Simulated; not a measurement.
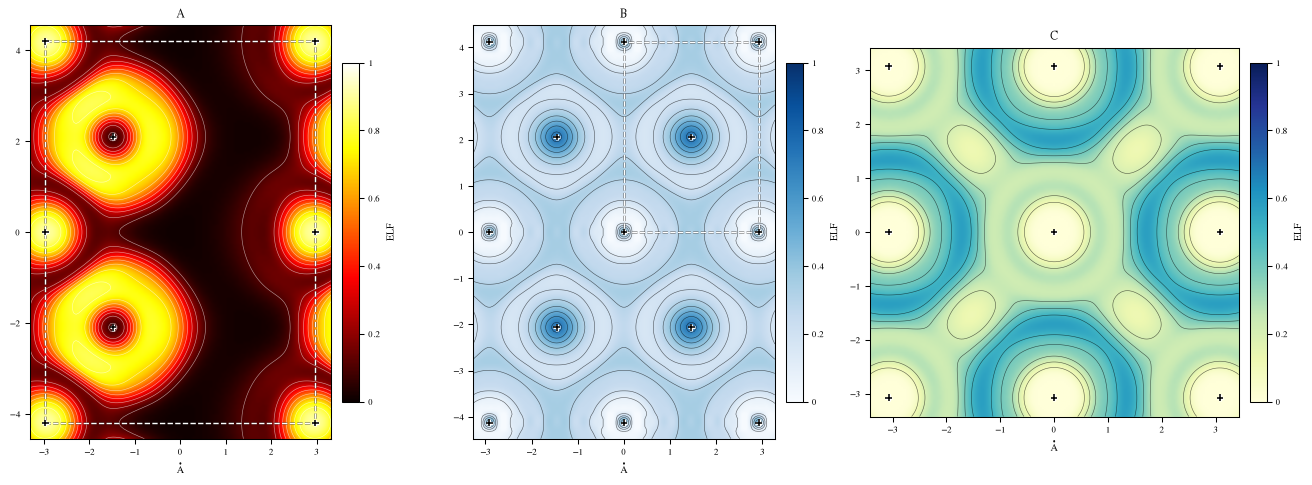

The electron localisation function of 3 systems, each on a plane through atoms (crosses mark nuclei in the plane).

Computed with DFT PBE, scalar-relativistic, plane waves, PAW.

System 1: InSb, the (001) plane of the conventional cell. Space group Fm-3m; a structure from a database of computed crystals, not necessarily the ambient phase.

System 2: GaNi, the (11̄0) plane of the conventional cell. Space group Pm-3m; computed without spin polarisation.

```
Ga Ni
1.0
     2.91780    0.00000    0.00000
     0.00000    2.91780    0.00000
     0.00000    0.00000    2.91780
Ga Ni
1 1
Direct
  0.00000 0.00000 0.00000
  0.50000 0.50000 0.50000
```

System 3: MnSe, the (101) plane of the conventional cell. Space group F-43m; spin-polarised.

```
Mn Se
1.0
     5.93682    0.00000    0.00000
     0.00000    0.00000   -5.93682
     0.00000    5.93682    0.00000
Mn Se
4 4
Direct
  0.50000 0.50000 0.00000
  0.00000 0.50000 0.50000
  0.00000 0.00000 0.00000
  0.50000 0.00000 0.50000
  0.25000 0.75000 0.25000
  0.75000 0.75000 0.75000
  0.75000 0.25000 0.25000
  0.25000 0.25000 0.75000
```

Question: Which map belongs to which system?

Answer: Panel A is system 3, MnSe: the plane holds Mn and Se. Mn–Se (2.57 Å): the ELF is about 0.55 at the midpoint. Panel B is system 2, GaNi: the plane holds Ga and Ni. Ga–Ni (2.53 Å): the ELF is about 0.30 at the midpoint. Panel C is system 1, InSb: the plane holds In and Sb. In–Sb (3.08 Å): the ELF is about 0.50 at the midpoint (no localised pair shows between them).

Run times: 3 timed runs behind this (PBE cell relaxation; inputs of 2 atoms) took 7.4 to 14 s of wall time each, on 1 to 2 threads of various AMD EPYC and Intel Xeon processors. Launch command of the longest: `dft run input.yaml --threads 2 --pin off --max-ram 5120MiB --backend cpu --events-out ev --progress --plain --runs-dir out`. The hosts were shared, and the program was a development build.
